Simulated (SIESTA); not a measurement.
# Energy of In2Te3 along an even scaling of the cell

System: In2Te3 (5 atoms in the cell).
Method: Kohn-Sham DFT of a periodic cell, PBEsol, PseudoDojo 0.4 standard, converted to PSML, no spin polarisation (SIESTA 5.4.2).

The 7 runs differ only in the geometry, by an even scaling of the cell at fixed fractional positions. The structure derives from a Materials Project entry.

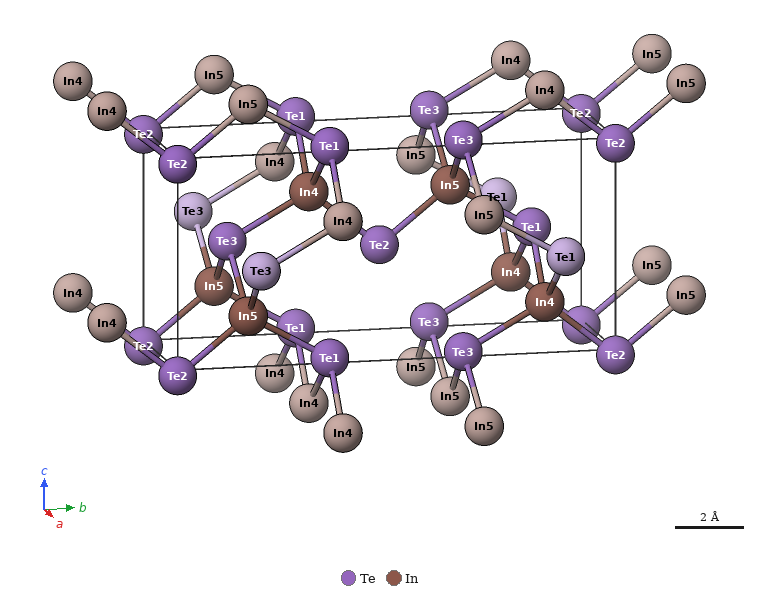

Figure 1. The structure of run 4 (ball-and-stick view of the cell 2 times as large as that of the calculation, set on its symmetry axes, seen slightly off an axis; neighbours outside the cell are drawn fainter; atoms are numbered from 1 in the order of the input). An atom can appear more than once, as a periodic image.

## Input of run 4
```
SystemName                      In2Te3
SystemLabel                     In2Te3
NumberOfSpecies                 2
NumberOfAtoms                   5
%block ChemicalSpeciesLabel
  1  52 Te
  2  49 In
%endblock ChemicalSpeciesLabel

LatticeConstant                 1.0 Ang
%block LatticeVectors
    -2.2370915000     6.7067840950     3.2243583125
     2.2370915000    -6.7067840950     3.2243583125
     2.2370915000     6.7067840950    -3.2243583125
%endblock LatticeVectors
AtomicCoordinatesFormat         Fractional
%block AtomicCoordinatesAndAtomicSpecies
     0.3709840000     0.0234335000     0.3475505000  1  Te
     0.9731835000     0.9731835000     0.0000000000  1  Te
     0.6758830000     0.0234335000     0.6524495000  1  Te
     0.0787470000     0.2400540000     0.8386930000  2  In
     0.4013610000     0.2400540000     0.1613070000  2  In
%endblock AtomicCoordinatesAndAtomicSpecies

%block kgrid.MonkhorstPack
    5   0   0  0.0
    0   5   0  0.0
    0   0   5  0.0
%endblock kgrid.MonkhorstPack
XC.Functional                   GGA
XC.Authors                      PBEsol
PAO.BasisSize                   DZP
PAO.EnergyShift                 0.003 Ry
Mesh.Cutoff                     500 Ry
OccupationFunction              FD
ElectronicTemperature           0.05 eV
MaxSCFIterations                120
SCF.MustConverge                false
SCF.Mixer.Method                Pulay
SCF.Mixer.Weight                0.25
SCF.Mixer.History               8
SCF.DM.Tolerance                5.0e-05
SCF.H.Tolerance                 1.0e-03 eV
WriteForces                     true
Charge.Mulliken                 end
%block PAO.Basis
  Te 4
  n=5 0 2
    5.613 0.000
  n=5 1 2
    7.253 0.000
  n=4 2 2
    3.260 0.000
  n=5 2 1
    7.253
  In 4
  n=5 0 2
    6.955 0.000
  n=5 1 2
    9.500 0.000
  n=4 2 2
    4.114 0.000
  n=5 2 1
    9.500
%endblock PAO.Basis
```

Command:
```bash
siesta In2Te3.fdf > In2Te3.out 2>&1
```

Lattice vectors (Å) and fractional positions of run 4:
```
  -2.237092    6.706784    3.224358
   2.237092   -6.706784    3.224358
   2.237092    6.706784   -3.224358
Te  0.370984  0.023434  0.347550
Te  0.973184  0.973184  0.000000
Te  0.675883  0.023433  0.652450
In  0.078747  0.240054  0.838693
In  0.401361  0.240054  0.161307
```

Run 5 differs from it as follows:
```diff
-    -2.2370915000     6.7067840950     3.2243583125
-     2.2370915000    -6.7067840950     3.2243583125
-     2.2370915000     6.7067840950    -3.2243583125
+    -2.2519071073     6.7512011781     3.2457123011
+     2.2519071073    -6.7512011781     3.2457123011
+     2.2519071073     6.7512011781    -3.2457123011
```

## Results, with one run withheld

```csv
run,volume per atom (Å³),"free energy per atom, from the lowest run given (meV)",pressure (GPa),gap on the mesh (eV)
1,36.380,1.30,0.70,0.15
2,37.154,0.00,−0.14,0.00
3,37.928,2.54,−0.89,0.00
4,38.702,8.49,−1.55,0.00
5,39.476,?,?,?
6,40.250,30.54,−2.64,0.00
7,41.024,44.43,−3.09,0.00
```

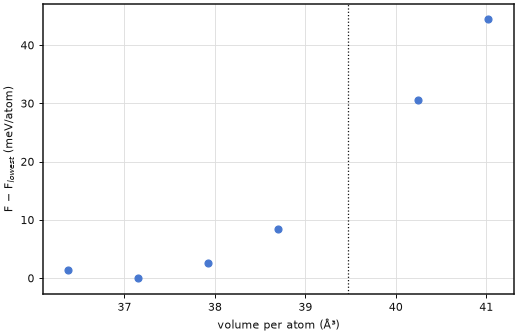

Figure 2. Free energy per atom of the runs given; the dotted line marks run 5.

Fit the runs given and predict run 5.

A cubic polynomial in V^(−2/3) (the Birch–Murnaghan form), fitted to the 6 runs given, misses them by at most 0.30 meV per atom. With x = V^(−2/3) − 0.08768 Å⁻², it reads F = 6.9831 − 6118.1 x + 1.2537e+06 x² + 1.8052e+07 x³ (meV per atom). At run 5 it gives 18.21 meV per atom, and the run itself gives 17.42. The slope of the fit gives a pressure −dF/dV of −2.24 GPa there, and the run prints −2.12 GPa. The two needn't agree exactly: the fit is approximate, and the printed stress carries an error of its own. The fit has its minimum at 37.035 Å³ per atom, where V d²F/dV² gives 43 GPa. Cell shape and fractional positions are held, so this is the stiffness under even scaling; the relaxed bulk modulus wasn't computed. The fit misses that run by 0.79 meV per atom. The gap on the mesh lies between 0.00 eV (run 2) and 0.15 eV (run 1); run 5 has 0.00 eV. These are gaps of this functional on this mesh, which can miss the band edges; they aren't the measured gap.

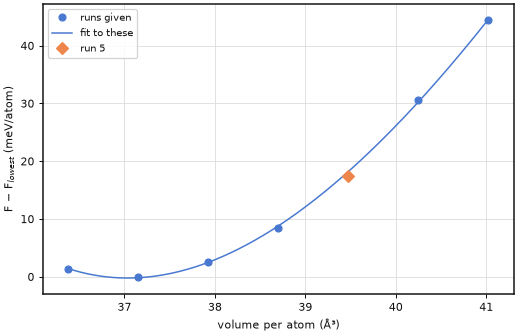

Figure 3. The fit and the withheld run.

## Some lines of the output (run 5)
```
[...]
outcell: Cell volume (Ang**3)        :    197.3793
stepf: Fermi-Dirac step function
siesta: Etot    =    -12151.810941
siesta: FreeEng =    -12151.810959
        iscf     Eharris(eV)        E_KS(eV)     FreeEng(eV)     dDmax    Ef(eV) dHmax(eV)
siesta: E_KS(eV) =           -12152.7755
siesta: E_KS - E_eggbox =    -12152.7755
siesta: Etot    =    -12152.775472
siesta: FreeEng =    -12152.778364
siesta:         Fermi =      -4.317175
siesta: Cell volume =        197.379268 Ang**3
    Orbital volume contribution        =           6.618759 eV
```

Notes: Points of doubt noted for this run: mulliken charges of long orbitals. With a small basis of atomic orbitals these values can differ much from converged plane-wave results.

Cost: 7 timed runs behind this (PBEsol single point; inputs of 5 atoms) needed 79 to 91 s of wall time each (median 82 s), on one thread of Intel Xeon 6975P-C (Granite Rapids). The hosts were shared, so the times are rough.
